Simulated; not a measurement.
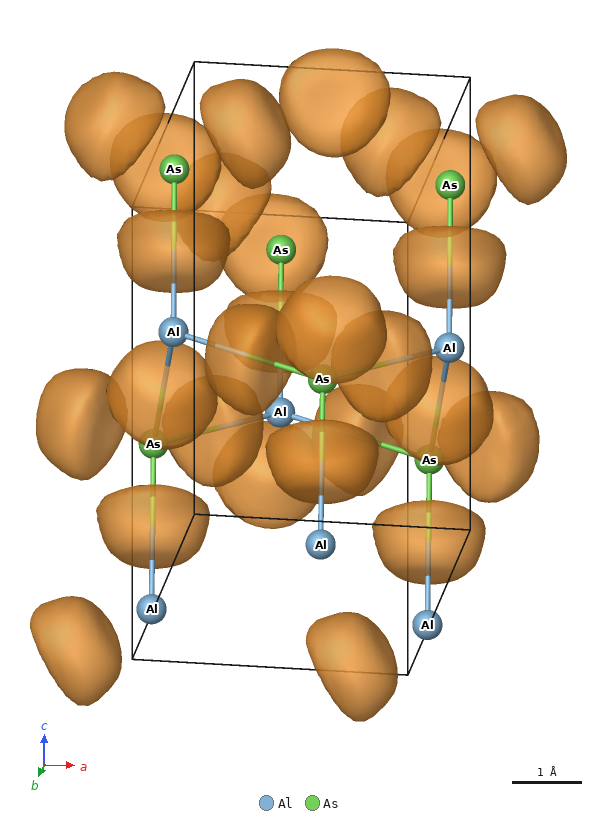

The picture shows: AlAs. Isosurface of the ELF at 0.7 (orange), seen at an oblique angle. Core shells and regions of very low density are left out. Sticks mark near contacts.

Space group Cc (the run itself found P1); a structure from a database of computed crystals, not necessarily the ambient phase; changed on purpose from its base cell (strained and moved within a subgroup); not relaxed (largest force 0.7 eV/Å); computed pressure about −3 GPa in this cell.

All numbers below come from an electronic-structure code, DFT PBE, scalar-relativistic, plane waves, PAW.

In a PAW calculation such maps are meaningful between the atoms, not at the nuclei.

Question: Where are the electrons localised?

Answer: At this value the surface marks out 16 regions between bonded Al–As atoms (shared pairs), counted in one cell of 8 atoms. Any copies at cell faces, edges or corners count once. Along the contacts the grid gives the following. Al–As (2.46 Å): the ELF peaks at about 0.95 between the atoms; a shared electron pair. Al–As (2.53 Å): the ELF peaks at about 0.90 between the atoms: a covalent bond.

Question: Does the calculation make it a metal, or give it a gap?

Answer: It is gapped, with a Kohn–Sham gap of 1.1 eV at the computed k-points, an upper bound to the gap of this method.

Run time: the PBE single point behind this (4 atoms in its input) took 36 s of wall time on one thread (processor not recorded). Command: `dft run input.yaml --threads 1 --pin off --max-ram 1331MiB --backend cpu --events-out ev --progress --plain --runs-dir out`. The program was a development build.
